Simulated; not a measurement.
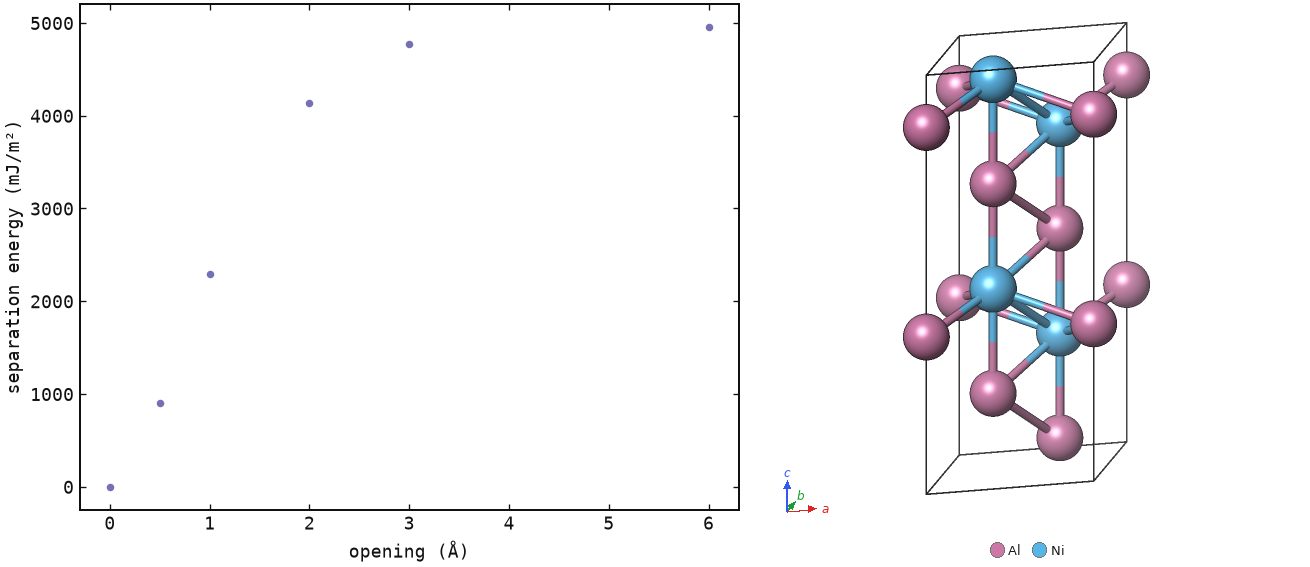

Plotted: separation energy against opening for Al₃Ni₂, space group P-3m1 (No. 164). The cell is drawn beside the plot.

Structure:
```yaml
crystal:
  lattice:
    - [-4.04274, 0.00000, 0.00000]
    - [-2.02137, -3.50112, 0.00000]
    - [0.00000, 0.00000, 9.81073]
  atoms:
    - { symbol: Al, position: [0.00000, 0.00000, 0.37525] }
    - { symbol: Al, position: [0.00000, 0.00000, 0.87525] }
    - { symbol: Al, position: [0.33333, 0.33333, 0.19906] }
    - { symbol: Al, position: [0.33333, 0.33333, 0.69906] }
    - { symbol: Al, position: [0.66667, 0.66667, 0.05144] }
    - { symbol: Al, position: [0.66667, 0.66667, 0.55144] }
    - { symbol: Ni, position: [0.33333, 0.33333, 0.94854] }
    - { symbol: Ni, position: [0.33333, 0.33333, 0.44854] }
    - { symbol: Ni, position: [0.66667, 0.66667, 0.30196] }
    - { symbol: Ni, position: [0.66667, 0.66667, 0.80196] }
```

Method: rigid opening of a crystal across a plane by lengthening cell vector c along the normal, one cut a cell, unrelaxed, by plane-wave density functional theory with PAW datasets, free energies less that of the undisturbed cell; scalar-relativistic. Level: PBE, no spin polarisation.

wave cutoff 420 eV; k mesh 13×13×5; occupations Gaussian; smearing width 0.15 eV; k shift (0, 0, 0) (mesh steps); start relaxed; height of the cut 0 (fraction of cell vector c).

From this curve and the settings, what does the calculation give for the traction at the same points?

The traction goes from −0.03 GPa at opening 0.0 Å to 0.02 GPa at 6.0 Å, not monotonically, with a high of 27.45 GPa at 0.5 Å.

| opening (Å) | traction (GPa) |
| --- | --- |
| 0.0 | −0.03 |
| 0.5 | 27.45 |
| 1.0 | 26.15 |
| 2.0 | 11.07 |
| 3.0 | 3.04 |
| 6.0 | 0.02 |

Caveats: no spin polarisation, a magnetic state may lie lower.

Run times: 6 of the runs behind this (PBE single point; inputs of 10 atoms) needed 28 to 84 s of wall time each (median 44 s), on 2 threads of Arm Neoverse V1. Launch command: `dft run input.yaml --threads 2 --pin off --max-ram 5120MiB --backend cpu --events-out ev --progress --plain --runs-dir out`. The hosts were shared, so the times are rough. The program was a development build.
